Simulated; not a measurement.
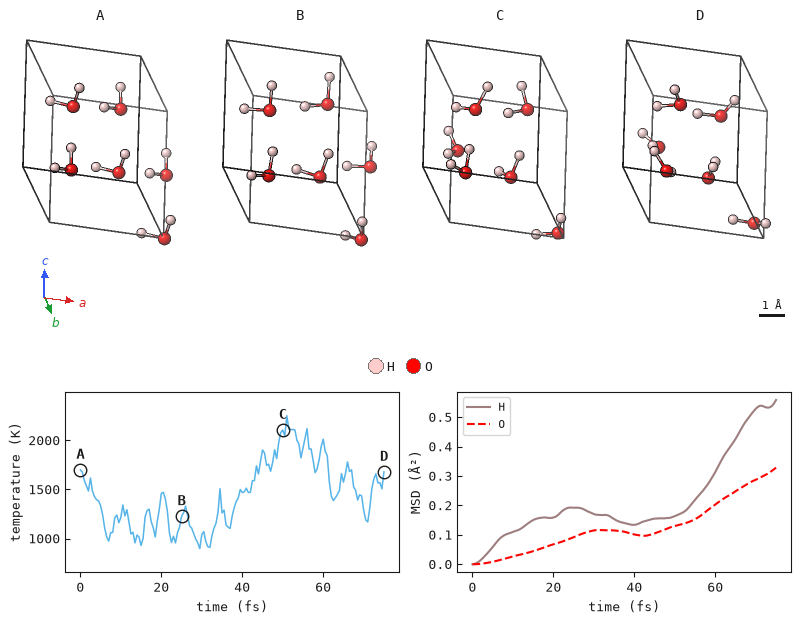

Molecular dynamics of an 18-atom cell of H2O (set up in P4_2nm), 75 fs long. Frames (A at 0 fs, B at 25 fs, C at 50 fs, D at 75 fs) and the history of the run. Style: ball-and-stick. Shown: the reduced simulation cell, from a free direction. Atoms that leave the cell re-enter on the other side. Lengths and directions refer to the drawn axes.

Computed with DFT PBE+D3(BJ), scalar-relativistic, plane waves, PAW. Run with plane-wave cutoff 420 eV; k-point mesh 2 × 2 × 2; Fermi-Dirac smearing 0.155 eV; volume 1.06 times that of the reference crystal; Langevin thermostat (NVT); set temperature 1800 K; time step 0.5 fs; friction 0.05 per fs.

The input:
```yaml
crystal:
  lattice:
    - [0.0, -3.4137583088, 3.3034894761]
    - [-3.4137583088, 0.0, 3.3034894761]
    - [-3.4137583088, -3.4137583088, -3.3034894761]
  atoms:
    - { symbol: H, position: [0.33030621, 0.33030621, 0.33502214] }
    - { symbol: H, position: [0.6636395433, 0.6636395433, 0.0016888067] }
    - { symbol: H, position: [0.9969728767, 0.9969728767, 0.6683554733] }
    - { symbol: H, position: [0.22008731, 0.22008731, 0.11458434] }
    - { symbol: H, position: [0.5534206433, 0.5534206433, 0.7812510067] }
    - { symbol: H, position: [0.8867539767, 0.8867539767, 0.4479176733] }
    - { symbol: H, position: [0.1071917767, 0.7765350767, 0.0581365733] }
    - { symbol: H, position: [0.44052511, 0.10986841, 0.72480324] }
    - { symbol: H, position: [0.7738584433, 0.4432017433, 0.3914699067] }
    - { symbol: H, position: [0.7765350767, 0.1071917767, 0.0581365733] }
    - { symbol: H, position: [0.10986841, 0.44052511, 0.72480324] }
    - { symbol: H, position: [0.4432017433, 0.7738584433, 0.3914699067] }
    - { symbol: O, position: [0.33627348, 0.33627348, 0.66372652] }
    - { symbol: O, position: [0.6696068133, 0.6696068133, 0.3303931867] }
    - { symbol: O, position: [0.0029401467, 0.0029401467, 0.9970598533] }
    - { symbol: O, position: [0.33627348, 0.33627348, 0.16372652] }
    - { symbol: O, position: [0.6696068133, 0.6696068133, 0.8303931867] }
    - { symbol: O, position: [0.0029401467, 0.0029401467, 0.4970598533] }
basis:
  ecutwfc: 420
kpoints:
  mp_grid: { grid: [2, 2, 2], shift: [0.5, 0.5, 0.5] }
hamiltonian:
  xc: pbe
  dispersion: d3bj
scf:
  occupations: { method: fermi_dirac, width: 0.1551 }
  lower_state_search: "off"
  convergence: { dr2_threshold: 1.0e-07 }
output:
  forces: true
  stress: true
md:
  timestep: 0.5
  n_steps: 150
  ensemble: nvt_langevin
  temperature: 1800.0
  initial_velocities: maxwell_boltzmann
  seed: 31989
  friction: 0.05
```

Command:
```bash
dft run input.yaml --threads 4 --pin off --max-ram 5120MiB --backend cpu --events-out ev --progress --plain --runs-dir out
```

What do the frames and curves show?

Answer. Root-mean-square distances from the starting positions over the second half, with the common drift of all atoms taken out: H 0.54 Å, O 0.43 Å. The heavy atoms stay within a fraction of a molecule's size of their starting places; so short a run doesn't tell a liquid from a solid. Over the second half the temperature averages 1690 K (spread ±257 K). The potential energy is still drifting at the end, so the run hasn't reached equilibrium. The potential energy in the second half lies on average 159 meV per atom above the first frame. The mean pressure there is 6.2 GPa.

The run took about 5 core-minutes on a shared host.
